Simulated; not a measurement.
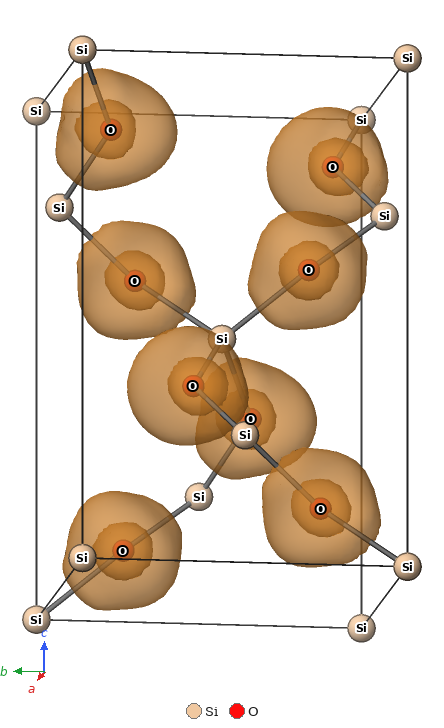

Figure 1: SiO2. Isosurface of the ELF at 0.75 (orange), seen at an oblique angle. Only the valence region is drawn (cores and ρ < 0.01 e/Å³ removed). Sticks mark near contacts.

Space group I-42d; not relaxed (largest force 0.3 eV/Å); computed pressure about −3 GPa in this cell.

Level of theory: DFT, PBE, PAW with the program's default frozen-core files, scalar-relativistic.

Core electrons are frozen (PAW), and the valence fields are smoothed inside the atomic spheres.

```
Si O
1.0
     4.81058    0.00000    0.00000
     0.00000    4.81058    0.00000
     0.00000    0.00000    7.58654
Si O
4 8
Direct
  0.00000 0.00000 0.00000
  0.50000 0.50000 0.50000
  0.00000 0.50000 0.25000
  0.50000 0.00000 0.75000
  0.25000 0.62338 0.37500
  0.75000 0.12338 0.87500
  0.12338 0.25000 0.12500
  0.62338 0.75000 0.62500
  0.75000 0.37662 0.37500
  0.25000 0.87662 0.87500
  0.37662 0.25000 0.62500
  0.87662 0.75000 0.12500
```

What do the ELF domains correspond to?

Answer. The ELF exceeds this value in eight regions on O in which the atom's valence shell and bonds are merged, counted in one cell of 12 atoms. Any copies at cell faces, edges or corners count once. Along the contacts the grid gives the following. Si–O (1.64 Å): the ELF peaks at about 0.85 between the atoms: a shared but strongly polarised pair.

Metal or insulator at this level of theory?

Answer. It is gapped, with a Kohn–Sham gap of 5.8 eV on the k-point mesh, an upper bound to the gap of this method.

Timing: the run behind this (6 atoms in its input) took 4.4 s of wall time on 2 threads of Intel Xeon Platinum 8223CL (Skylake/Cascade Lake), with a peak memory of 0.42 GiB. Command: `dft run input.yaml --threads 2 --pin off --max-ram 6144MiB --backend cpu --events-out ev --progress --plain --runs-dir out`. The host was shared, so the time is rough. The program was a development build.
